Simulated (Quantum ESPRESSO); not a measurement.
**A series of single points on Al₂O₃**

System: Al₂O₃ (P-3m1, 5 atoms in the cell).
Method: Kohn-Sham DFT of a periodic cell, PBEsol, GBRV 1.5 PBEsol, no spin polarisation (Quantum ESPRESSO 7.5).

The 7 runs differ only in the geometry, by an even scaling of the cell at fixed fractional positions. The structure derives from a Materials Project entry.

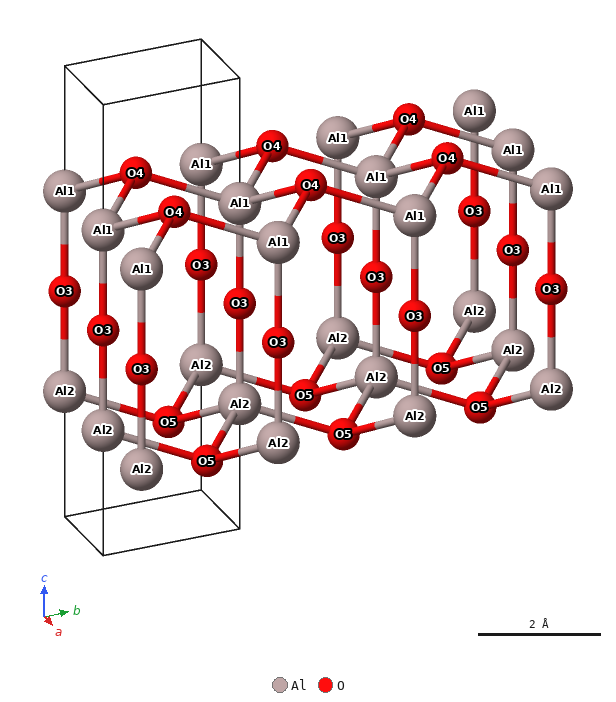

Figure 1. The structure of run 4 (ball-and-stick view of the cell of the calculation, repeated 2 × 3 × 1, seen slightly off an axis; atoms are numbered from 1 in the order of the input).

**Input of run 4**
```
&CONTROL
  calculation = 'scf'
  prefix = 'pwscf'
  outdir = './tmp'
  pseudo_dir = './pseudo'
  tprnfor = .true.
  tstress = .true.
  disk_io = 'nowf'
/
&SYSTEM
  ibrav = 0
  nat = 5
  ntyp = 2
  ecutwfc = 45
  ecutrho = 360
  nbnd = 19
  occupations = 'smearing'
  smearing = 'fd'
  degauss = 0.00367493
/
&ELECTRONS
  conv_thr = 1d-09
  electron_maxstep = 120
  mixing_beta = 0.5
/
ATOMIC_SPECIES
Al    26.9815 al_pbesol_v1.uspp.F.UPF
O     15.9990 o_pbesol_v1.2.uspp.F.UPF
CELL_PARAMETERS angstrom
   3.0174825440    0.0000000000    0.0000000000
  -1.5087412720    2.6132165386    0.0000000000
   0.0000000000    0.0000000000    7.5746360022
ATOMIC_POSITIONS crystal
Al     0.0000000000    0.0000000000    0.7220490000
Al     0.0000000000    0.0000000000    0.2779510000
O      0.0000000000    0.0000000000    0.5000000000
O      0.6666666667    0.3333333333    0.8005460000
O      0.3333333333    0.6666666667    0.1994540000
K_POINTS automatic
10 10 4 0 0 0
```

Command:
```bash
OMP_NUM_THREADS=1 mpirun -n 2 pw.x -nk 2 -in pw.in > pw.out
```

Lattice vectors (Å) and fractional positions of run 4:
```
   3.017483    0.000000    0.000000
  -1.508741    2.613217    0.000000
   0.000000    0.000000    7.574636
Al  0.000000  0.000000  0.722049
Al  0.000000  0.000000  0.277951
O   0.000000  0.000000  0.500000
O   0.666667  0.333333  0.800546
O   0.333333  0.666667  0.199454
```

Run 6 differs from it as follows:
```diff
-   3.0174825440    0.0000000000    0.0000000000
-  -1.5087412720    2.6132165386    0.0000000000
-   0.0000000000    0.0000000000    7.5746360022
+   3.0571908153    0.0000000000    0.0000000000
+  -1.5285954077    2.6476049103    0.0000000000
+   0.0000000000    0.0000000000    7.6743136961
```

**Results, with one run withheld**

| run | volume per atom (Å³) | free energy per atom, from the lowest run given (meV) | pressure (GPa) | gap on the mesh (eV) |
| --- | --- | --- | --- | --- |
| 1 | 11.229 | 11.84 | 7.86 | 2.66 |
| 2 | 11.468 | 3.04 | 3.80 | 2.51 |
| 3 | 11.707 | 0.00 | 0.13 | 2.36 |
| 4 | 11.946 | 2.17 | −3.18 | 2.22 |
| 5 | 12.185 | 9.02 | −6.16 | 2.08 |
| 6 | 12.424 | ? | ? | ? |
| 7 | 12.662 | 35.01 | −11.28 | 1.82 |

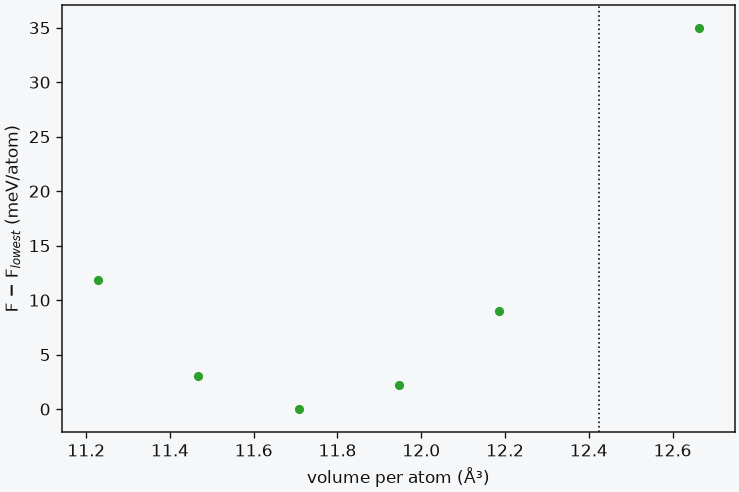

Figure 2. Free energy per atom of the runs given; the dotted line marks run 6.

Fit the runs given and predict run 6.

A cubic polynomial in V^(−2/3) (the Birch–Murnaghan form), fitted to the 6 runs given, misses them by at most 0.01 meV per atom. With x = V^(−2/3) − 0.19238 Å⁻², it reads F = 0.71654 − 1039.6 x + 3.7205e+05 x² − 14987 x³ (meV per atom). At run 6 it gives 20.13 meV per atom, and the run itself gives 20.11. The slope of the fit gives a pressure −dF/dV of −8.78 GPa there, and the run prints −8.85 GPa. The two needn't agree exactly: the fit is approximate, and the printed stress is taken on a finite basis. The fit has its minimum at 11.723 Å³ per atom, where V d²F/dV² gives 170 GPa. Cell shape and fractional positions are held, so this is the stiffness under even scaling; the relaxed bulk modulus wasn't computed and can be far lower in a crystal of layers, chains or molecules like this one. The gap on the mesh goes, without turning, from 2.66 eV in run 1 to 1.82 eV in run 7; run 6 has 1.95 eV. These are gaps of this functional on this mesh, which can miss the band edges; they aren't the measured gap.

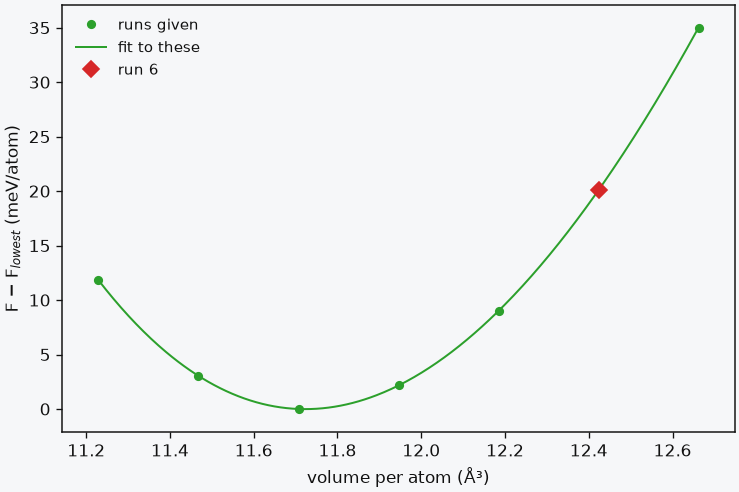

Figure 3. The fit and the withheld run.

**Some lines of the output (run 6)**
```
[...]
     total energy              =    -110.17762636 Ry
     total energy              =    -110.54245952 Ry
     total energy              =    -110.58143963 Ry
     total energy              =    -110.58235618 Ry
     total energy              =    -110.58271523 Ry
     total energy              =    -110.58282065 Ry
     total energy              =    -110.58282830 Ry
     total energy              =    -110.58282857 Ry
     total energy              =    -110.58282859 Ry
     the Fermi energy is     5.5443 ev
!    total energy              =    -110.58282860 Ry
     The total energy is F=E-TS. E is the sum of the following terms:
     Computing stress (Cartesian axis) and pressure
          total   stress  (Ry/bohr**3)                   (kbar)     P=      -88.49
```

Cost: 7 timed runs behind this (PBEsol single point; inputs of 5 atoms) took 17 to 19 s of wall time each (median 18 s), on 2 MPI ranks of Intel Xeon Platinum 8259CL (Skylake/Cascade Lake). The hosts were shared, so the times are rough.
